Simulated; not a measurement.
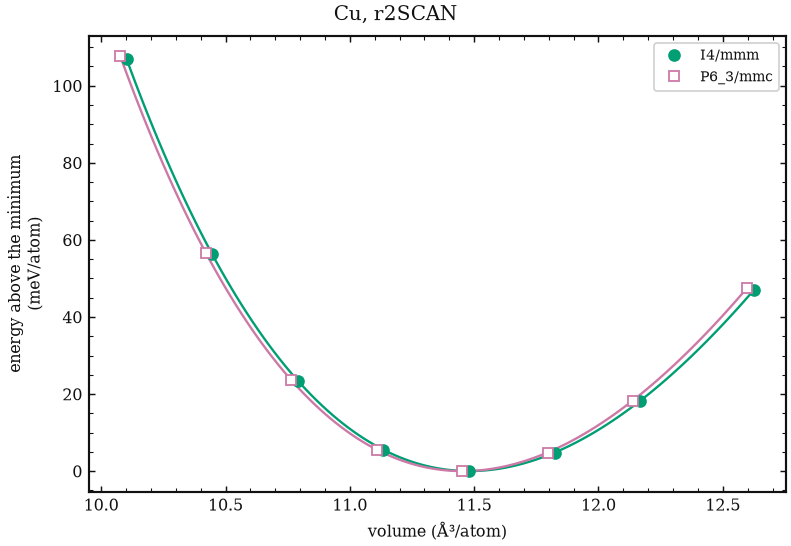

The plot gives the computed energy above the minimum against volume, with one curve for each structure, for Cu. Each energy curve has its own zero, so the curves don't rank the structures.

Calculation: third-order Birch-Murnaghan fit to density functional energies at scaled volumes of the given relaxed cell, shape and atoms relaxed at each volume (as far as symmetry leaves them free); energies count from the fitted minimum; plane waves with PAW datasets, Γ-centred k mesh. Level: r2SCAN, no spin polarisation.

wave cutoff 500 eV; occupations Gaussian; smearing width 0.1 eV.

Settings that differ: I4/mmm: k mesh 20×20×20; P6_3/mmc: k mesh 18×18×10.

> Order the curves by fitted equilibrium volume, smallest first.

P6_3/mmc 11.45, I4/mmm 11.48 Å³/atom.

Timing: 16 of the runs behind this took 12 to 46 s of wall time each (median 17 s), on one thread of various AMD EPYC and Intel Xeon processors. The hosts were shared, so the times are rough. The program was a development build.
